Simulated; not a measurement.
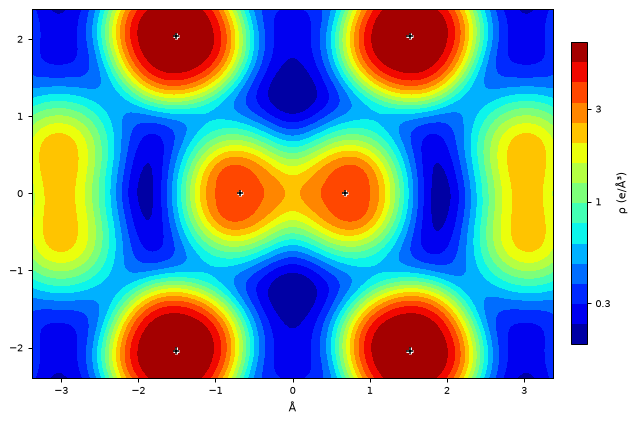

The valence electron density on a plane through atoms (crosses mark nuclei in the plane).

Theory: DFT PBEsol, scalar-relativistic, plane waves, PAW.

Candidates:
A. YS, a = 3.75 Å, b = 3.75 Å, c = 5.49 Å, α = 90.00°, β = 90.00°, γ = 90.00°. Space group I4/mmm; changed on purpose from its base cell (biaxial strain in the a-b plane, c and atoms relaxed: -3.0 %); computed pressure about 7 GPa in this cell.
B. MoN2, a = 4.29 Å, b = 2.73 Å, c = 4.29 Å, α = 90.00°, β = 90.00°, γ = 90.00°. Space group Pm; a structure from a database of computed crystals, not necessarily the ambient phase; changed on purpose from its base cell (atom 3 (N) moved -0.033 A along Cartesian [0 1 0]); not relaxed (largest force 1.0 eV/Å); computed without spin polarisation.

Question: Which system is this?

Answer: Candidate B: MoN2 on the (111) plane of the conventional cell, which holds Mo and N. N–N (1.37 Å): ρ is about 2.4 e/Å³ halfway. Mo–N (2.20 Å): the density is about 0.59 e/Å³ at the midpoint.

Wall-clock times: PBEsol cell relaxation (4 atoms), 1.9 min; PBEsol single point (6 atoms), 2.4 min. They ran on one thread of Arm Neoverse V1. The times give a sense of scale, and aren't a controlled comparison. The hosts were shared with other jobs. The program was a development build.
